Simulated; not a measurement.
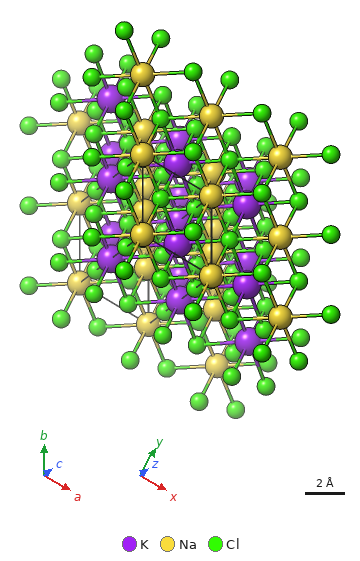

Energy scan for solid KNaCl2 (R-3m), in which the cell is strained equally along x and y and separately along z, with the atoms kept at their fractional coordinates. x, y and z are the Cartesian axes of the input. The picture shows the reference cell. A ball-and-stick model of the conventional cell (3 times the calculation's cell), repeated 2 × 2 × 1 with one cell outlined, seen along the c axis, with a slight tilt. Lengths and directions refer to the drawn axes.

Level of theory: DFT PBEsol, scalar-relativistic, plane waves, PAW. Set-up: plane-wave cutoff 420 eV; k-point mesh 6 × 6 × 6; occupations gaussian; smearing width 0.05 eV; no spin polarisation. Energies (free energies at the smearing named) are counted from the cell as listed in its source, which wasn't relaxed.

```
CELL_PARAMETERS angstrom
2.08632 1.20454 6.94949
-2.08632 1.20454 6.94949
0.00000 -2.40908 6.94949
ATOMIC_POSITIONS crystal
K 0.50000 0.50000 0.50000
Na 0.00000 0.00000 0.00000
Cl 0.74047 0.74047 0.74047
Cl 0.25953 0.25953 0.25953
```

> Predict the energy profile on a grid with rows −0.030, −0.015, 0.000, 0.015, 0.030 and columns −0.030, −0.015, 0.000, 0.015, 0.030 (strain along x and y; strain along z).

Rows: strain along x and y; columns: strain along z; values in meV/atom.

|  | −0.030 | −0.015 | 0.000 | 0.015 | 0.030 |
| --- | --- | --- | --- | --- | --- |
| −0.030 | 12.5 | 8.3 | 5.8 | 4.9 | 5.4 |
| −0.015 | 4.7 | 2.1 | 1.0 | 1.4 | 3.1 |
| 0.000 | 1.0 | −0.2 | 0.0 | 1.5 | 4.2 |
| 0.015 | 1.1 | 1.1 | 2.4 | 4.9 | 8.5 |
| 0.030 | 4.5 | 5.6 | 7.8 | 11.2 | 15.5 |

In pairs of (strain along x and y; strain along z): the lowest computed point lies at (0.000, −0.015) (−0.2 meV/atom), the highest at (0.030, 0.030) (15.5 meV/atom). The valley is tilted: raising the in-plane strain is made harder by raising the strain along z. Over the ranges scanned the energy rises more along the first axis, the in-plane strain. The pressure runs from −1.7 GPa at (0.030, 0.030) to 2.2 GPa at (−0.030, −0.030).

Cost: 25 of the runs behind this (PBEsol single point; inputs of 4 atoms) needed 1.1 to 1.2 s of wall time each (median 1.1 s), on one thread (processor not recorded). The program was a development build.
